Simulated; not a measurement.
**HgO: density, localisation and related maps**

```
CELL_PARAMETERS angstrom
4.67615 0.00000 0.00000
0.00000 4.67615 0.00000
0.00000 0.00000 4.67615
ATOMIC_POSITIONS crystal
Hg 0.00000 0.00000 0.00000
Hg 0.50000 0.50000 0.00000
Hg 0.50000 0.00000 0.50000
Hg 0.00000 0.50000 0.50000
O 0.50000 0.00000 0.00000
O 0.00000 0.50000 0.00000
O 0.00000 0.00000 0.50000
O 0.50000 0.50000 0.50000
```

Space group Fm-3m; a structure from a database of computed crystals, not necessarily the ambient phase; changed on purpose from its base cell (volume × 0.88); computed pressure about 22 GPa in this cell.

Computed with DFT PBE+D3(BJ), scalar-relativistic, plane waves, PAW.

In a PAW calculation such maps are meaningful between the atoms, not at the nuclei.

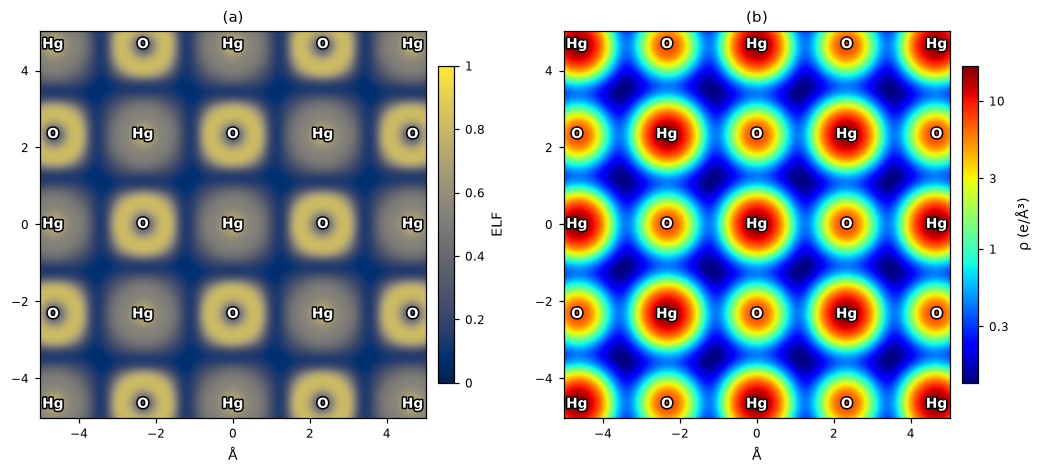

Figure 1. (a) ELF; (b) valence pseudo-density on the (100) plane of the conventional cell.

### What does the map show?

- The plane passes through Hg and O nuclei.
- Hg–O (2.34 Å): ρ is about 0.46 e/Å³ halfway; the ELF is about 0.15 at the midpoint (no shared electron pair shows on this line).
- Between the atoms the lowest density in this plane is 0.12 e/Å³.
- The features right at Hg lie inside the PAW spheres, where the map follows smoothed inner orbitals and isn't to be read closely.

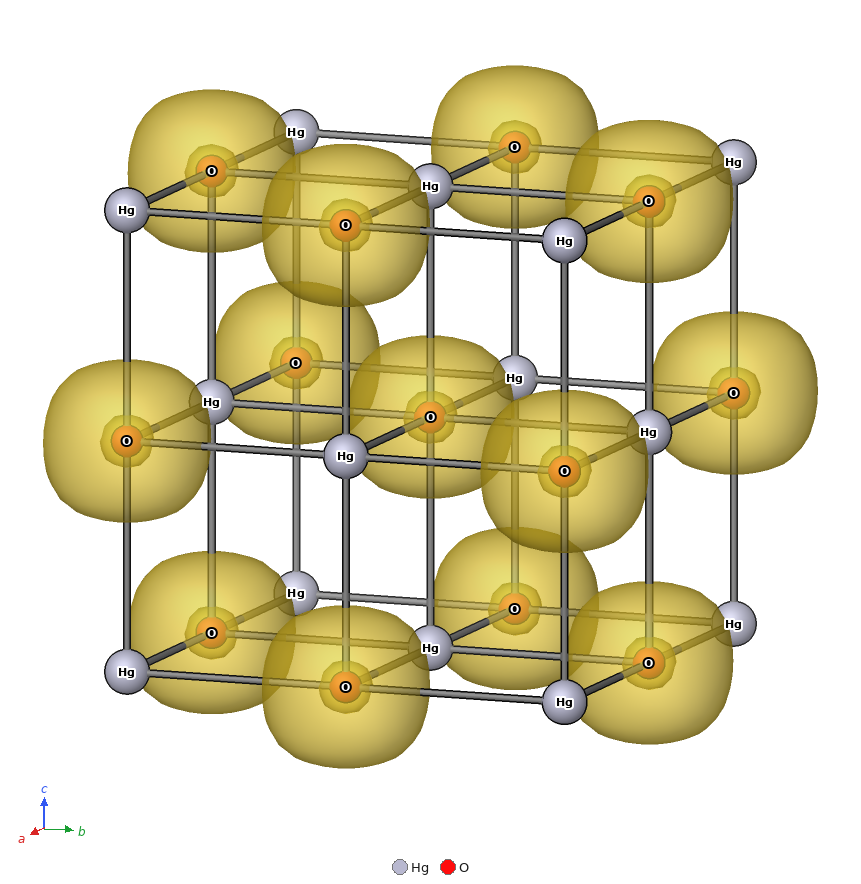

Figure 2. Isosurface of the electron localisation function at 0.6 (yellow), seen slightly off an axis. Only the valence region is drawn (cores and ρ < 0.01 e/Å³ removed). Sticks mark near contacts.

### Where are the electrons localised?

The ELF exceeds this value in four regions wrapped around O (the valence shell of each), counted in one cell of 8 atoms. Any copies at cell faces, edges or corners count once.

### Does the calculation give a band gap?

It has no gap at the Fermi level at this level of theory.

Time and hardware: the PBE+D3(BJ) single point behind this (2 atoms in its input) needed 1.7 s of wall time on one thread of Intel Xeon 6975P-C (Granite Rapids). The command was `dft run input.yaml --threads 1 --pin off --max-ram 2560MiB --backend cpu --events-out ev --progress --plain --runs-dir out`. The host was shared, so the time is rough. The program was a development build.
